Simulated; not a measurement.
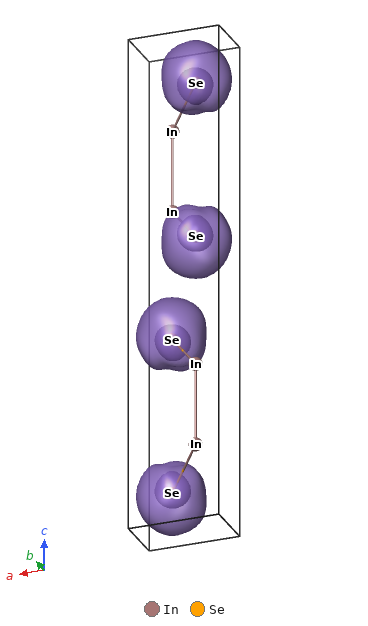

Figure 1: InSe. Isosurface of the electron localisation function at 0.7 (purple), seen at an oblique angle. Only the valence region is drawn (cores and ρ < 0.01 e/Å³ removed). Sticks mark near contacts.

Space group P6₃/mmc; started from the measured structure prototype, which need not be the ambient phase; computed pressure about 2 GPa in this cell.

Level of theory: DFT, PBE, plane waves, PAW.

Core electrons are frozen (PAW), and the valence fields are smoothed inside the atomic spheres.

Where are the electrons localised?

Answer. The surface consists of four regions wrapped around Se (the valence shell of each), counted in one cell of 8 atoms. Regions shared between cells count once.

Values along some short contacts:
In–Se (2.64 Å): the ELF is about 0.50 at the midpoint. In–In (2.79 Å): the ELF reaches about 0.55 near the midpoint.

Cost: the PBE band structure behind this (8 atoms in its input) needed 20 s on 4 threads of Arm Neoverse V1, with a peak memory of 1.2 GiB. The host was shared, so the time is rough. The program was a development build.
